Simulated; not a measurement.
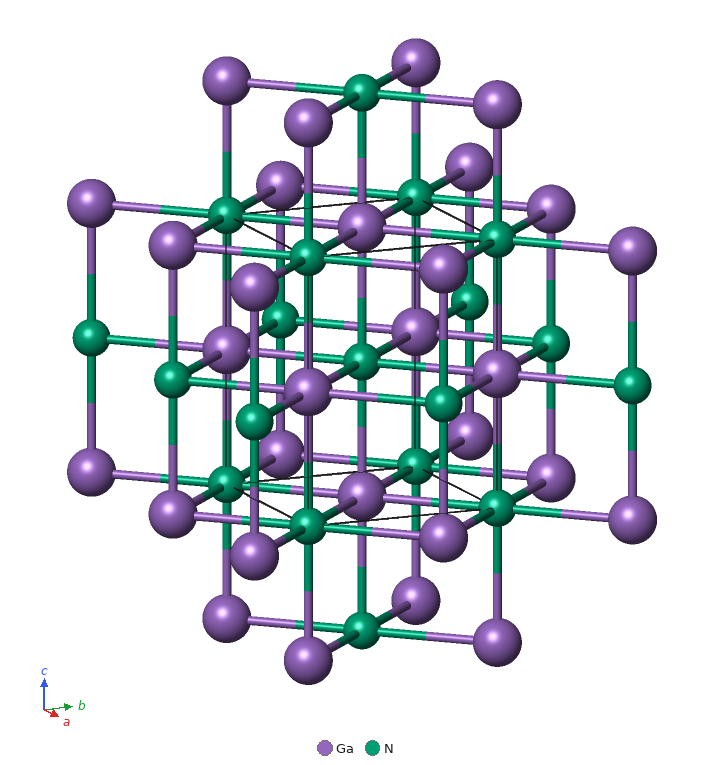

We look at a ball-and-stick model of the crystal slightly off an axis. Atoms at the boundary of the conventional unit cell (the box) are drawn once for each face, edge or corner they touch. Atoms just outside the outline that bond to atoms inside are added.

GaN, space group I4/mmm (No. 139), a = 2.982 Å, b = 2.982 Å, c = 3.994 Å, α = 90.00°, β = 90.00°, γ = 90.00°. The cell started as a structure based on an entry of the Crystallography Open Database. The cell was then strained or its atoms displaced on purpose. A calculation with the program used it as input.

This one geometry was computed with an electronic-structure code (DFT, plane waves, PAW) at three levels of theory: PBE, HSE06 and r2SCAN. It was relaxed with r2SCAN and then strained.

Which level gives the highest pressure at this volume, and what does that say about its equilibrium volume?

Answer. Highest: PBE (24.8 GPa), which points to the largest equilibrium volume. Lowest, with the smallest volume: HSE06 (15.0 GPa). Levels within 0.5 GPa of each other can't be told apart.

How does the band gap change with the level of theory?

Answer. PBE: a gap of 0.63 eV, indirect; r2SCAN: a gap of 1.18 eV, indirect; HSE06: a gap of 1.95 eV, indirect.

Collect the results in a table.

Answer.
| level | cutoff (eV) | k-mesh of the run's cell | gap (eV) | pressure (GPa) |
| --- | --- | --- | --- | --- |
| PBE | 420 | 10×10×10 | 0.63 | 24.8 |
| HSE06 | 420 | 8×8×8 | 1.95 | 15.0 |
| r2SCAN | 500 | 10×10×10 | 1.18 | 16.4 |

Gaps are taken on the k-mesh, the band path or extra points of each run.

Wall-clock times with 2 atoms in the input: PBE single point, 0.67 s; r2SCAN single point, 1.5 s; HSE06 single point, 27 s. They ran on 4 threads of Arm Neoverse V1. Launch command: `dft run input.yaml --threads 4 --pin off --max-ram 4608MiB --backend cpu --events-out ev --progress --plain --runs-dir out`. This isn't a like-for-like benchmark. The hosts were shared with other jobs. The program was a development build.
